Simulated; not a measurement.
Band-structure calculation, with input and output: NiS2 (part 1 of 2)

The run: band-structure calculation of NiS2 (R-3m, 3 atoms in the cell). Method and program: DFT, HSE06, plane waves, PAW, no spin polarisation (unnamed code).

The structure derives from a Materials Project entry. The geometry comes from this level: r2scan-rvv10 (a point of a series of strains). It belongs to a series of runs on one base structure; here: hydrostatic strain -2.0%. Figures and captions count atoms from 1; the log counts them from 0 in places.

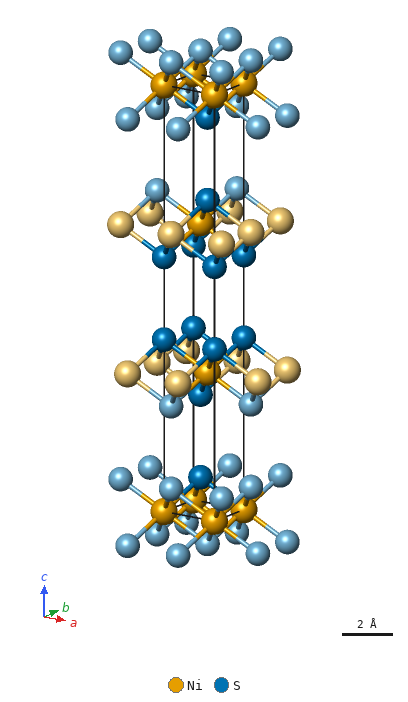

The structure (ball-and-stick view of the cell 3 times as large as that of the calculation, set on its symmetry axes, seen slightly off an axis; neighbours outside the cell are drawn fainter). An atom can appear more than once, as a periodic image. Near neighbours in the periodic cell (some may lie outside the picture): Ni has 6 S at 2.22 Å; S has 3 Ni at 2.22 Å.

### Input file
```yaml
crystal:
  lattice:
    - [1.6179116902, 0.9341017499, 5.7636466982]
    - [-1.6179116902, 0.9341017499, 5.7636466982]
    - [0.0, -1.8682034998, 5.7636466982]
  atoms:
    - { symbol: Ni, position: [0.0, 0.0, 0.0] }
    - { symbol: S, position: [0.5968293735, 0.5968293735, 0.5968293735] }
    - { symbol: S, position: [0.4031706265, 0.4031706265, 0.4031706265] }
kpoints:
  mp_grid: { grid: [6, 6, 6] }
  band_path:
    path:
      - [0.0, 0.0, 0.0]
      - [0.5, 0.5, 0.5]
      - [0.8158226776, 0.1841773224, 0.5]
      - [0.5, -0.1841773224, 0.1841773224]
      - [0.5, 0.0, 0.0]
      - [0.3420886612, -0.3420886612, 0.0]
      - [0.6579113388, 0.0, 0.3420886612]
      - [0.5, 0.0, 0.5]
      - [0.0, 0.2, 0.2]
      - [-0.09375, 0.0, 0.091146]
      - [0.0, 0.252604, -0.252604]
    npoints: 1
hamiltonian:
  xc: hse06
scf:
  occupations: { method: fermi_dirac, width: 0.02 }
  n_extra_bands: 4
output:
  forces: true
  stress: true
  eigenvalues: true
```

Hardware: 4 threads of Arm Neoverse V1, 24 GiB of memory available, shared host.

Launch command:
```bash
dft run input.yaml --threads 4 --pin off --max-ram 4608MiB --backend cpu --events-out ev --progress --plain --runs-dir out
```

### Log
```
Warning: output.stress: scf.convergence.dr2_threshold = 1e-7 eV (the SCF's general default) is looser than the 3e-10 eV advised for a printed stress (1e-10 eV for each atom of the cell: 3). What an SCF threshold leaves in a stress goes as its square root, and in the free energy as the threshold itself, and one threshold admits the most on a small cell: of the crystals measured, under no hybrid functional and no lock of the moments, on runs that ended without the residual-converged pass, on stresses that held no estimate of that error, the worst erred by over 100 MPa in a component at 1e-7 eV an atom and by under 5 at 1e-10. Set scf.convergence.dr2_threshold to 3e-10 eV or tighter. The threshold is an SCF's pass mark: one that does not reach it within its budget of iterations ends unconverged, or closes short of it on a stop that the run arms, and scf.convergence.dr2_threshold's page says what that costs each kind of run
Warning: output.stress: scf.exx.energy_threshold = 1e-6 eV is looser than the 3e-8 eV advised for a stress under a hybrid functional (1e-8 eV for each atom of the cell: 3). Every SCF of the exchange loop can meet its threshold on dr2 while the loop round them stops early: no threshold on dr2 bounds what that leaves in the stress. Set scf.exx.energy_threshold to 3e-8 eV or tighter. The threshold is the loop's pass mark: a loop that does not reach it within its budget of cycles ends unconverged, and scf.exx.energy_threshold's page has the law
basis.fft_grid_basis auto: the FFT boxes are laid along the combinations [[1, 0, -1], [0, 1, -1], [0, 0, 1]] of the cell's own vectors, 3.236, 3.236 and 6.059 Å long. The dense box has 24×24×45 points. Along the cell's own vectors, as sized, it would have 45×45×45, 3.52 times as many. Of the 12 symmetry operations that the crystal satisfies within crystal.symmetry.tolerance (time reversal apart; of a slab, those that keep its plane) the dense box along the cell's own vectors carries 12, and the one as laid loses 8 of those. basis.fft_grid_basis: typed keeps the cell's own vectors: state it where this run's energies or levels are differenced outside the engine with another run's, or held beside a run that keeps those vectors.
scf.n_extra_bands = 4 over 15 filled bands (N_el = 30.0): the run solves 19 bands
Engine: dft, aarch64-unknown-linux-gnu
Pseudopotentials: kind: paw
Pseudopotential: Ni, paw, valence charge 18, recommended cutoff 420 eV (normal), Ni.paw
Pseudopotential: S, paw, valence charge 6, recommended cutoff 420 eV (normal), S.paw
Functional definition: HSE06
  parameter a = 0.25
  parameter omega = 0.11/bohr
  exchange = pbe_x - a*pbe_x_sr(omega) + a*exact_x_sr(omega)
  correlation = pbe_c
Crystal: 3 atoms, lattice volume = 52.263 Å³
Basis set: ecut = 420 eV, 1027 PW (Γ), FFT grids on a1−a3, a2−a3, a3, exchange–correlation on 48×48×90 points (8 copies of the dense FFT grid, shifted against one another)
Bands: 19, of which v1, the nominal top of the filled ones, is band 15 counted from 1 (14 counted from 0)
Symmetry: 12 space group operations
Space group: R-3m (ITA 166), of the structure as read, at distance tolerance 3.7e-5 Å
k-points: 32 of 216
Non-local potential: Ni, projectors of the file, l = 0: 3, l = 1: 2, l = 2: 3, l = 3: 1
Non-local potential: S, projectors of the file, l = 0: 2, l = 1: 2, l = 2: 2
PAW form: soft (Blöchl's): semilocal exchange-correlation on the pseudo side does not see the compensation charge
PAW frozen core: Ni, regenerated for the run's functional, and the local potential with it (the file was generated under x = pbe(κ = 0.804, μ = 0.2195149727645171), c = pbe(β = 0.06672455060314922))
PAW frozen core: S, regenerated for the run's functional, and the local potential with it (the file was generated under x = pbe(κ = 0.804, μ = 0.2195149727645171), c = pbe(β = 0.06672455060314922))
PAW one-centre angular grid: Ni, 590 points (default); XC on 96 Gauss nodes
PAW one-centre angular grid: S, 110 points (default); XC on 64 Gauss nodes
Initial density: superposition of atomic densities (neutral atoms: chi_scale 0, normalization atom), corrected by the library's trained network
Initial wavefunctions: pseudopotential atomic-orbital guess
Functional: x = pbe(κ = 0.804, μ = 0.2195149727645171), c = pbe(β = 0.06672455060314922), warm-up for x = pbe(κ = 0.804, μ = 0.2195149727645171) + 0.25 (exact − pbe) at short range (hse, ω = 0.20786987370883472 Å⁻¹), c = pbe(β = 0.06672455060314922); HSE06 as pw.x's `hse` composes it (authors' and Libxc's form: `xc: wpbeh`)
SCF iter   1: F=—  HF=-7644.413098 eV  |F-HF|=—  |Δ(HF+E_count)|=         —  Δρ=1.56e-2  dr2=9.69e-2  ethr=1.77e-3  ⟨swp⟩=10.7  Hψ=3006  notcnv=2
preconditioner: auto → none  [insulator: Δε(μ)=0.408 eV  Ē_g=9.091 eV  σ=0.020 eV  W_gap=1.00  n_scr=16 (ndim 8)  ℏωp=24.1 eV  f_vac=0.106  D(μ)=0.00/eV (n_scr^D=0)]
SCF iter   2: F=—  HF=-7644.541197 eV  |F-HF|=—  |Δ(HF+E_count)|=   1.28e-1  Δρ=5.78e-2  dr2=1.43e0  ethr=3.23e-4  ⟨swp⟩=4.8  Hψ=2055  notcnv=0  defer=7  recentre
iter 3 solved again at ethr=3.00e-5 eV; its pass at ethr=3.23e-4 eV (dr2=8.99e-3 eV) is discarded
SCF iter   3: F=—  HF=-7644.404161 eV  |F-HF|=—  |Δ(HF+E_count)|=   1.37e-1  Δρ=4.83e-3  dr2=9.09e-3  ethr=3.00e-5  ⟨swp⟩=2.7  Hψ=3133  notcnv=0  defer=4
SCF iter   4: F=—  HF=-7644.403384 eV  |F-HF|=—  |Δ(HF+E_count)|=   7.77e-4  Δρ=7.35e-4  dr2=1.58e-4  ethr=3.00e-5  ⟨swp⟩=2.1  Hψ=1219  notcnv=0  defer=2
SCF iter   5: F=—  HF=-7644.403516 eV  |F-HF|=—  |Δ(HF+E_count)|=   1.32e-4  Δρ=2.56e-4  dr2=2.66e-5  ethr=5.25e-7  ⟨swp⟩=4.2  Hψ=1726  notcnv=0  defer=3
SCF iter   6: F=-7644.403509 eV  HF=-7644.403516 eV  |F-HF|=6.50e-6  |Δ(HF+E_count)|=   1.65e-7  Δρ=1.80e-4  dr2=1.01e-5  ethr=8.88e-8  ⟨swp⟩=3.0  Hψ=1167  notcnv=0  defer=1
SCF 1 stopped early in 6 iterations: F = -7644.403509 eV  dr2 = 1.01e-5
  greatest PAW one-centre occupation: 1.000 electrons in one spin orbital (limit 2), on the Ni atom at site 0 (counted from 0), in its partial waves of l = 1
Initial density: handed on by an earlier stage of this run
Initial wavefunctions: those handed on with the density
Functional: x = pbe(κ = 0.804, μ = 0.2195149727645171) + 0.25 (exact − pbe) at short range (hse, ω = 0.20786987370883472 Å⁻¹), c = pbe(β = 0.06672455060314922); HSE06 as pw.x's `hse` composes it (authors' and Libxc's form: `xc: wpbeh`)
Exchange kernel: α = 0.2500, screened, ω = 0.2079 Å⁻¹, Wigner–Seitz truncation, v(0) = 1044.8624 eV·Å³, q-mesh 6×6×6, nearest image of the exchange supercell L = 19.41 Å, pair-density grid 20×20×40, without the augmentation charges, whose exchange is taken in its separable form by FFT convolution over the k-point mesh (the finest that the files' search goes to), smooth part of the exact exchange by density-matrix convolution
Frozen-core exchange: fock
SCF iter   1: F=—  HF=-7643.401039 eV  |F-HF|=—  |Δ(HF+E_count)|=         —  Δρ=1.41e-2  dr2=8.82e-2  ethr=3.38e-7  ⟨swp⟩=10.5  Hψ=3638  notcnv=0
preconditioner: auto → none  [insulator: Δε(μ)=0.761 eV  Ē_g=10.886 eV  σ=0.020 eV  W_gap=1.00  n_scr=16 (ndim 8)  ℏωp=24.1 eV  f_vac=0.111  D(μ)=0.00/eV (n_scr^D=0)]
SCF iter   2: F=—  HF=-7643.389730 eV  |F-HF|=—  |Δ(HF+E_count)|=   1.13e-2  Δρ=6.69e-3  dr2=2.36e-2  ethr=3.38e-7  ⟨swp⟩=5.0  Hψ=2408  notcnv=0
SCF iter   3: F=—  HF=-7643.387574 eV  |F-HF|=—  |Δ(HF+E_count)|=   2.16e-3  Δρ=4.25e-4  dr2=6.83e-3  ethr=3.38e-7  ⟨swp⟩=5.0  Hψ=2203  notcnv=0
SCF iter   4: F=—  HF=-7643.424366 eV  |F-HF|=—  |Δ(HF+E_count)|=   3.68e-2  Δρ=5.15e-3  dr2=1.23e-2  ethr=3.38e-7  ⟨swp⟩=5.7  Hψ=2614  notcnv=0
SCF iter   5: F=—  HF=-7643.422999 eV  |F-HF|=—  |Δ(HF+E_count)|=   1.37e-3  Δρ=2.33e-3  dr2=2.52e-3  ethr=3.38e-7  ⟨swp⟩=4.0  Hψ=1775  notcnv=0
SCF iter   6: F=—  HF=-7643.422753 eV  |F-HF|=—  |Δ(HF+E_count)|=   2.45e-4  Δρ=3.93e-4  dr2=8.34e-4  ethr=3.38e-7  ⟨swp⟩=4.0  Hψ=1696  notcnv=0
SCF iter   7: F=—  HF=-7643.425750 eV  |F-HF|=—  |Δ(HF+E_count)|=   3.00e-3  Δρ=2.27e-3  dr2=2.57e-3  ethr=2.16e-7  ⟨swp⟩=5.0  Hψ=2155  notcnv=0
SCF iter   8: F=—  HF=-7643.425728 eV  |F-HF|=—  |Δ(HF+E_count)|=   2.12e-5  Δρ=1.51e-3  dr2=1.08e-3  ethr=2.16e-7  ⟨swp⟩=4.5  Hψ=1827  notcnv=0
SCF iter   9: F=—  HF=-7643.425649 eV  |F-HF|=—  |Δ(HF+E_count)|=   7.97e-5  Δρ=3.85e-5  dr2=2.92e-5  ethr=2.16e-7  ⟨swp⟩=4.1  Hψ=1720  notcnv=0
SCF iter  10: F=-7643.425682 eV  HF=-7643.425685 eV  |F-HF|=2.73e-6  |Δ(HF+E_count)|=   3.61e-5  Δρ=9.12e-5  dr2=3.49e-6  ethr=6.16e-10  ⟨swp⟩=5.1  Hψ=2448  notcnv=0  defer=3
SCF 2 stopped early in 10 iterations: F = -7643.425682 eV  dr2 = 3.49e-6
  Residual-converged pass: ⟨swp⟩=3.0  Hψ=1187  notcnv=0  max |occ|·‖R‖ = 6.6e-6 eV (tolerance 6.7e-6 eV)  dr2=3.49e-6  dr2_onsite=9.10e-7  max |Δocc| = 2.6e-18
  greatest PAW one-centre occupation: 1.001 electrons in one spin orbital (limit 2), on the Ni atom at site 0 (counted from 0), in its partial waves of l = 1
hybrid outer 1: dexx = +5.267e-2 eV, tail = 1.21e-4 eV
Exchange kernel: α = 0.2500, screened, ω = 0.2079 Å⁻¹, Wigner–Seitz truncation, v(0) = 1044.8624 eV·Å³, q-mesh 6×6×6, nearest image of the exchange supercell L = 19.41 Å, pair-density grid 20×20×40, without the augmentation charges, whose exchange is taken in its separable form by FFT convolution over the k-point mesh (the finest that the files' search goes to), smooth part of the exact exchange by density-matrix convolution
Frozen-core exchange: fock
```

The HSE06 single point behind this (3 atoms in its input) took 82 s (wall time) on 4 threads of Arm Neoverse V1. The machine was shared, and the unnamed code was a development build.
